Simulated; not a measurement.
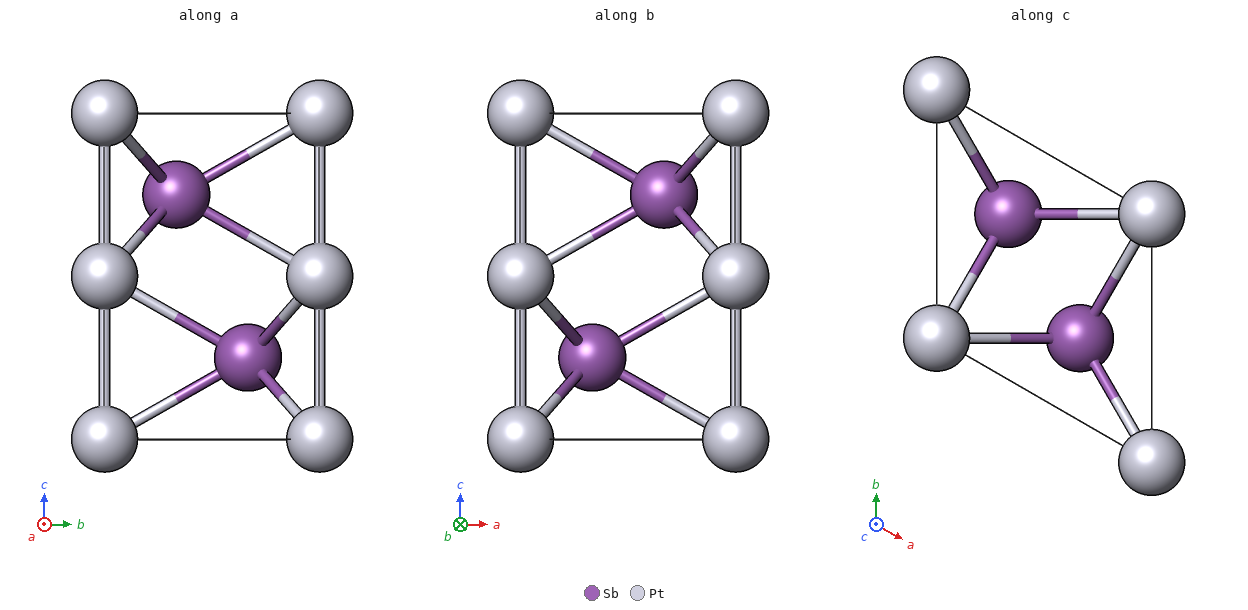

The figure gives a ball-and-stick picture of the atoms, viewed along the a axis, along the b axis and along the c axis. The wireframe shows the conventional unit cell.

Sticks join Pt–Pt up to 3.19 Å, Pt–Sb up to 3.54 Å (cut-off distances).

The composition is SbPt.

**What structure family is shown?**

Nickel arsenide (NiAs) type.

**Give the coordination environment of Sb.**

Six Pt.

**What extended units do the bonds make?**

The bonds build a three-dimensional framework.

Provenance: a structure as deposited in the Crystallography Open Database. This is the structure after a relaxation with DFT PBE, scalar-relativistic, plane waves, PAW.

The PBE cell relaxation behind this (4 atoms in its input) needed 61 s on one thread of Intel Xeon Platinum 8488C (Sapphire Rapids). The host was shared, so the time is rough. The program was a development build.
